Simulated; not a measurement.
TiZn: several calculations on one system

Part 1: Relaxation

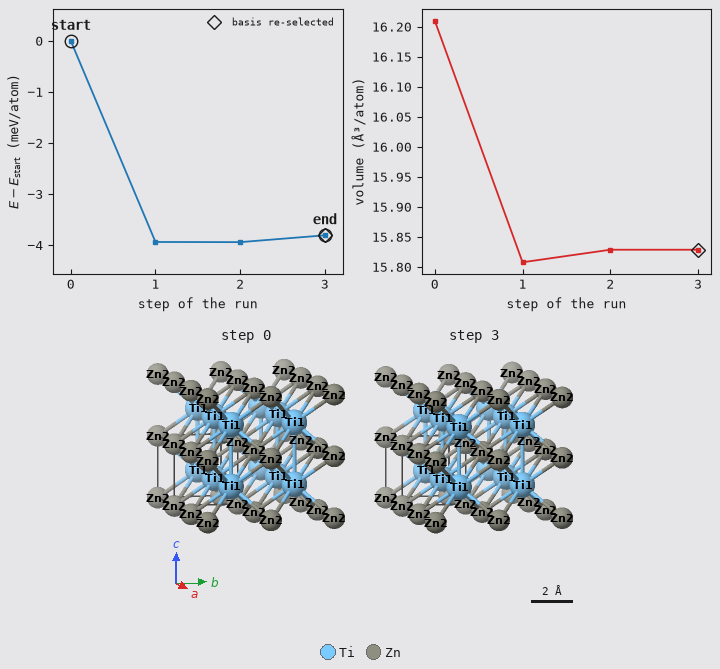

First and last geometry of a relaxation of crystalline TiZn (set up in P4/mmm), with the history of the run. The picture is a ball-and-stick view of the cell of the calculation, repeated 3 × 2 × 2 with one cell outlined, seen slightly off an axis.

Case: biaxial strain in the a-b plane of +3.0 %; c and atoms relaxed.

Theory: DFT PBE, scalar-relativistic, plane waves, PAW. Set-up: plane-wave cutoff 420 eV; k-point mesh 14 × 14 × 14; occupations gaussian; smearing width 0.1 eV; no spin polarisation; cell relaxed at fixed a, b, gamma; force threshold 0.008 eV/Å; at most 40 steps.

**What do the curves and the structures tell?**

It converged. The atoms keep their places relative to the cell (all moves are under 0.005 Å). The volume changes by −2.4 %, with a = b unchanged at 3.240 Å, c 3.089 → 3.016 Å (−2.4 %). Some distances before and after: Ti1–Ti1 3.089 → 3.016 Å, Ti1–Zn2 2.763 → 2.743 Å. The space group stays P4/mmm (No. 123). The energy falls by 3.8 meV per atom in 2 accepted moves (3 points after the start). All forces vanish by symmetry, so only the cell relaxes. Pressure: −4.23 GPa at the start and −1.76 GPa at the end. The SCF was repeated once at an unchanged geometry on a basis and grid sized afresh for the cell, which shifted the energy by 0.1 meV per atom at most.

Part 2: Relaxation

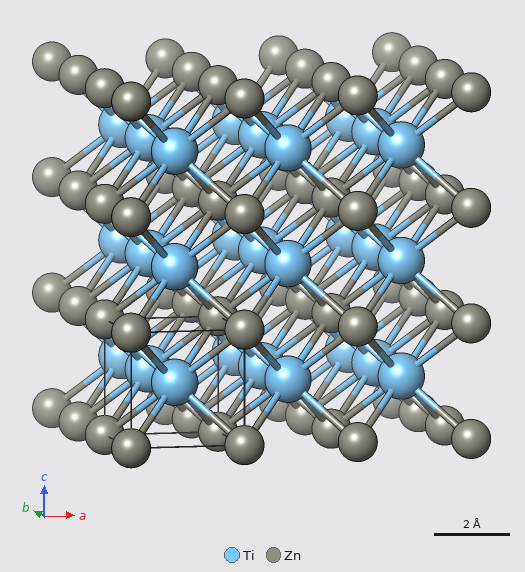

Starting structure of a crystal of TiZn (set up in Pm-3m). The picture is a ball-and-stick view of the cell of the calculation, repeated 3 × 3 × 3 with one cell outlined, seen slightly off an axis.

Computed with DFT PBE, scalar-relativistic, plane waves, PAW.

Input file:
```yaml
crystal:
  lattice:
    - [3.12374757, 0.0, 0.0]
    - [0.0, 3.12374757, 0.0]
    - [0.0, 0.0, 3.12374757]
  atoms:
    - { symbol: Ti, position: [0.5, 0.5, 0.5] }
    - { symbol: Zn, position: [0.0, 0.0, 0.0] }
basis:
  ecutwfc: 420
kpoints:
  mp_grid: { grid: [14, 14, 14] }
hamiltonian:
  xc: pbe
scf:
  occupations: { method: gaussian, width: 0.1 }
output:
  forces: true
  stress: true
  eigenvalues: true
relax:
  adjacent_minimum: "off"
  f_tol: 0.005
  max_steps: 80
  cell: { stress_tol: 0.05 }
```

Question: Where does the relaxation end?

Answer: No atom moves by more than 0.005 Å relative to the cell. Cell: a = b = c 3.124 → 3.145 Å (+0.7 %). Volume +2.1 %. Some distances before and after: Ti1–Ti1 3.124 → 3.145 Å, Ti1–Zn2 2.705 → 2.724 Å. After 2 accepted moves (3 points after the start) the energy has fallen by 2.4 meV per atom. All forces vanish by symmetry, so only the cell relaxes. Pressure: 2.45 GPa at the start and −0.02 GPa at the end. At 1 point the geometry stayed and the basis and grid were re-selected for the new cell (energy shift of 0.1 meV per atom at most each time). The run took of the order of 40 core-seconds on a shared host.

Part 3: A change

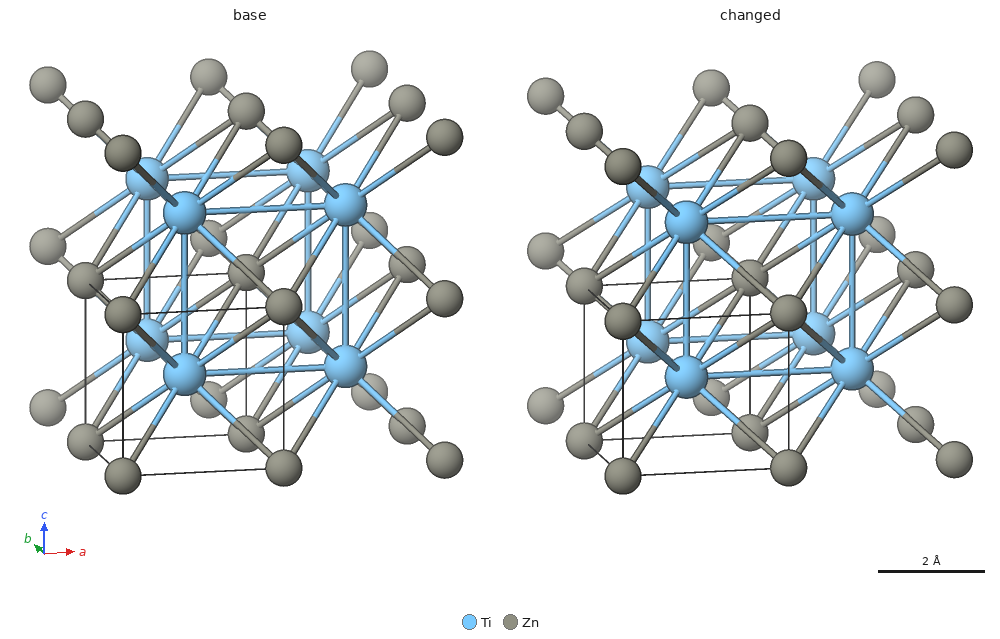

Left: crystalline TiZn (set up in Pm-3m). Right: the same structure after one change, at the same scale. A ball-and-stick model of the cell of the calculation, repeated 2 × 2 × 2 with one cell outlined, seen slightly off an axis.

Method: DFT PBE, scalar-relativistic, plane waves, PAW. (plane-wave cutoff 420 eV; k-point mesh 14 × 14 × 14; occupations gaussian; smearing width 0.1 eV; no spin polarisation)

> What was changed?

Biaxial strain in the a–b plane, +3.0 %, is applied. The c axis and the atoms are relaxed.

> And its effect?

The volume changes by +1.7 %, with a = b 3.145 → 3.240 Å (+3.0 %), c 3.145 → 3.016 Å (−4.1 %). No atom moves by more than 0.005 Å relative to the cell. Among the bonded contacts that change: Ti–Ti 3.145 → 3.016 to 3.240 Å, Ti–Zn 2.724 → 2.743 Å. The space group (tolerance 0.01 Å) goes from Pm-3m (No. 221) to P4/mmm (No. 123). The energy rises by 8.4 meV per atom. The pressure goes from 0.0 to −1.8 GPa. The principal stresses (compression positive) are 0.0 GPa along c and −2.6 GPa across it.
